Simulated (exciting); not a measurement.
# MoS2: 7 runs along one coordinate

System: MoS2 (P-3m1, 3 atoms in the cell).
Method: Kohn-Sham DFT of a periodic cell, PBEsol, all-electron LAPW+lo, shipped species files, no spin polarisation (exciting sodium).

The 7 runs differ only in the geometry, by an even scaling of the cell at fixed fractional positions. The structure derives from a Materials Project entry.

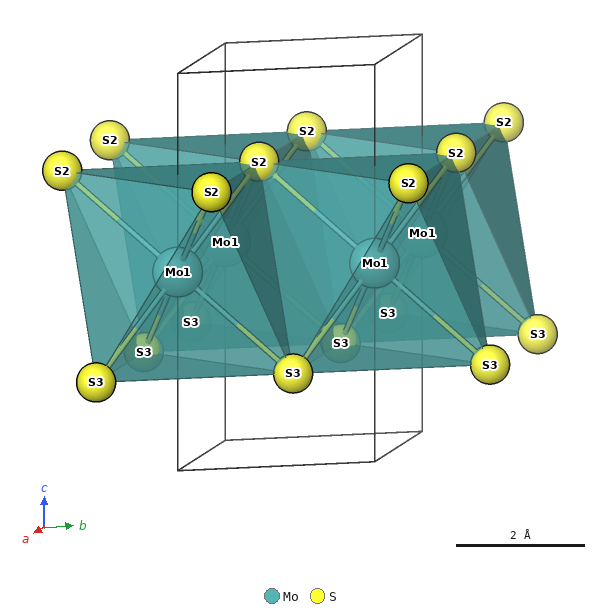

Figure 1. The structure of run 4 (polyhedral view of the cell of the calculation, seen slightly off an axis; polyhedra are completed across the faces of the cell; atoms are numbered from 1 in the order of the input).

## Input of run 4
```
<input>
  <title>MoS2</title>
  <structure speciespath="./" tshift="false">
    <crystal scale="1">
      <basevect>6.099024098359 0.000000000000 0.000000000000</basevect>
      <basevect>-3.049512049180 5.281909807360 0.000000000000</basevect>
      <basevect>0.000000000000 0.000000000000 11.928845932780</basevect>
    </crystal>
    <species speciesfile="Mo.xml" rmt="2.3">
      <atom coord="0.000000000000 0.000000000000 0.500000000000"/>
    </species>
    <species speciesfile="S.xml" rmt="1.9">
      <atom coord="0.666666666700 0.333333333300 0.744680680000"/>
      <atom coord="0.333333333300 0.666666666700 0.255319320000"/>
    </species>
  </structure>
  <groundstate do="fromscratch" ngridk="9 9 4" rgkmax="7.5" gmaxvr="14" lmaxapw="10" lmaxmat="10" lmaxvr="8" xctype="GGA_PBE_SOL" stype="Fermi Dirac" swidth="0.00183747" nempty="16" ValenceRelativity="iora*" epsengy="1e-05" epspot="1e-05" maxscl="60" tforce="true" outputlevel="normal"/>
</input>
```

Command:
```bash
OMP_NUM_THREADS=1 exciting_smp
```

Run 3 has the same physical settings and fractional positions; its lattice vectors (Å) are:
```
   3.205803    0.000000    0.000000
  -1.602902    2.776307    0.000000
   0.000000    0.000000    6.270107
```

## Results, with one run withheld

```csv
run,volume per atom (Å³),"free energy per atom, from the lowest run given (meV)"
1,17.843,9.20
2,18.222,0.00
3,18.602,?
4,18.982,6.65
5,19.361,17.59
6,19.741,33.85
7,20.120,55.01
```

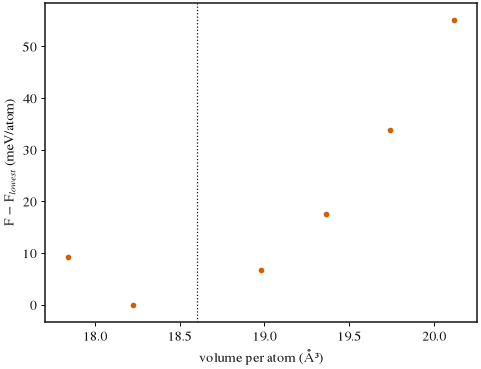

Figure 2. Free energy per atom of the runs given; the dotted line marks run 3.

Estimate the energy of run 3 from the others.

A cubic polynomial in V^(−2/3) (the Birch–Murnaghan form), fitted to the 6 runs given, misses them by at most 0.66 meV per atom. With x = V^(−2/3) − 0.14036 Å⁻², it reads F = 6.8473 − 5152.7 x + 8.4347e+05 x² + 9.9724e+06 x³ (meV per atom). At run 3 it gives −0.13 meV per atom, and the run itself gives 1.73. The fit has its minimum at 18.441 Å³ per atom, where V d²F/dV² gives 147 GPa. Cell shape and fractional positions are held, so this is the stiffness under even scaling; the relaxed bulk modulus wasn't computed and can be far lower in a crystal of layers, chains or molecules like this one.

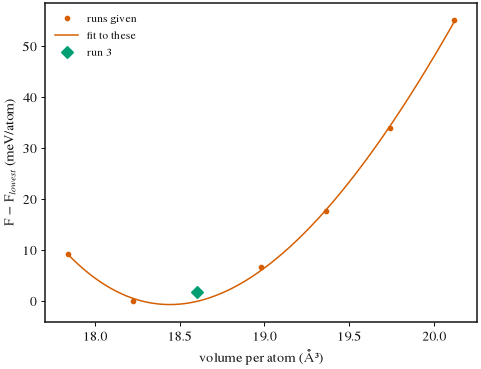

Figure 3. The fit and the withheld run.

## Some lines of the output (run 3)
```
[...]
 Absolute change in total energy   (target) :  0.157825E-03  ( 0.100000E-04)
 Total energy                               :     -4844.64581407
 Fermi energy                               :         0.27688654
 DOS at Fermi energy (states/Ha/cell)       :        28.67202164
 Absolute change in total energy   (target) :  0.557246E-04  ( 0.100000E-04)
 Total energy                               :     -4844.64582301
 Fermi energy                               :         0.27688653
 DOS at Fermi energy (states/Ha/cell)       :        28.67200893
 Absolute change in total energy   (target) :  0.893792E-05  ( 0.100000E-04)
 Total energy                               :     -4844.64582114
 DOS at Fermi energy (states/Ha/cell)       :        28.67201140
 Absolute change in total energy   (target) :  0.186875E-05  ( 0.100000E-04)
 Total energy                               :     -4844.64582107
 DOS at Fermi energy (states/Ha/cell)       :        28.67201116
```

Wall-clock times with 3 atoms in the input: PBEsol equation of state (6 runs), 2.8 to 3.6 min each; PBEsol single point, 3.3 min. They ran on one thread of Arm Neoverse V1. Each time covers all that its run computed. The hosts were shared with other jobs.
